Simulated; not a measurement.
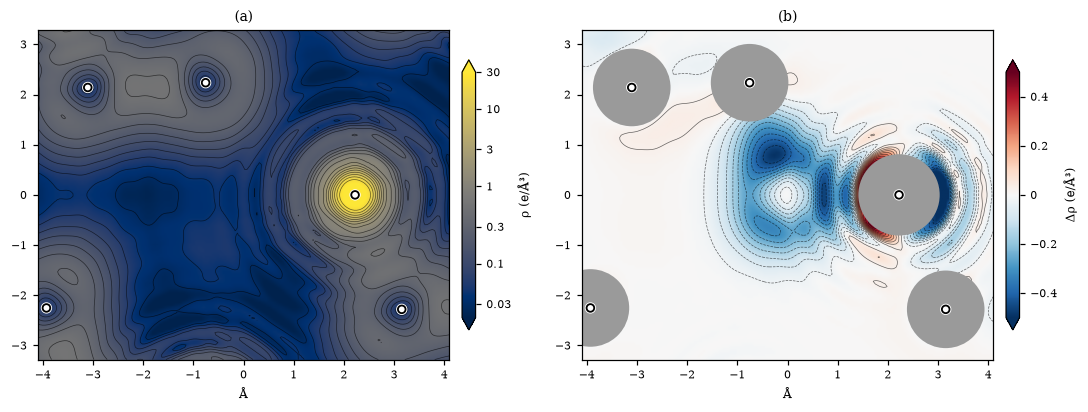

A point defect in Si7Ge, in a 64-site supercell (relaxed): (a) valence pseudo-density and (b) its difference from the perfect crystal, on a plane through the defect site (centre) and two of its neighbours; periodic copies of the defect may show near the edges. Circles mark nuclei; grey discs cover the cores in (b).

Host space group P-43m; k mesh 1×1×1 (Γ alone, too coarse to place levels well against the band edges), Gaussian smearing of 0.05 eV; spin-polarised. The host cell comes from a database of computed structures, not from a measurement. The defect started at one place with small seeded moments; other sites and spin states weren't tried.

Theory: DFT PBE, scalar-relativistic, plane waves, PAW.

> Which defect is it: interstitial H, interstitial Li or a silicon vacancy?

A silicon vacancy: the site holds no atom, and the density that its bonds or shells gave is missing. Counted by group (filled d shells left out), the cell holds 4 valence electrons fewer than the perfect one, and no moment.

Cost: 3 timed runs behind this (inputs of 63 to 64 atoms) needed 4 s to 2.4 min of wall time each, on 8 threads of Arm Neoverse V1. Launch command: `dft run input.yaml --threads 8 --pin off --max-ram 16384MiB --backend cpu --events-out ev --progress --plain --runs-dir out`. The machines were shared, and the program was a development build.
